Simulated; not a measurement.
**Run report: W₁₆S₃₃ (charge −1), geometry relaxation (part 5 of 5)**

The same run, continued: W₁₆S₃₃ (defect cell, 49 atoms in the cell, total charge −1); DFT PBE+D3(BJ), scalar-relativistic, plane waves, PAW, spin-polarised; cutoff 420 eV, 2×2×2 k-mesh, Gaussian smearing of 0.01 eV, collinear spins. The structure derives from a Materials Project entry. It belongs to a series of runs on one base structure; here: S interstitial, charge -1, atoms relaxed at the host's cell.

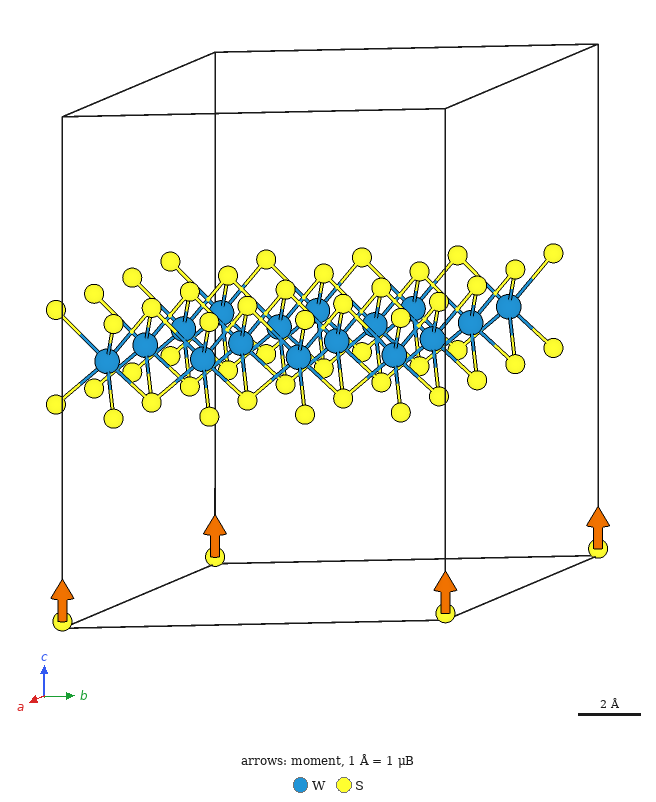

Magnetic moments of the sites as orange arrows (ball-and-stick view of the cell of the calculation, with the vacuum cut short, seen slightly off an axis; bonded neighbours outside the cell are drawn too); small moments hardly show. The run is collinear, so the axis drawn is arbitrary. Site moments: S49 (1.44 μB). They are counted near the atoms and needn't add up to the moment of the cell. Atoms are counted from 1 in the order of the input.

Key numbers

- outcome: converged
- electrons treated: 423
- free energy: −195974.7920 eV
- Fermi energy: 2.506 eV
- gap on the k-point mesh: 0.009 eV
- net moment of the cell: 1.05 μB
- integrated absolute moment: 1.85 μB
- final volume: 2343.40 Å³
- largest force (length of the vector) at the end: 0.007 eV/Å
- wall time: 13 min (CPU time 47 min)
- peak memory: 8.3 GiB

Remarks

The cell is charged and computed with a neutralising background, so its energy and pressure depend on the cell and aren't those of a real crystal. Spin–orbit coupling is left out, which matters for W.
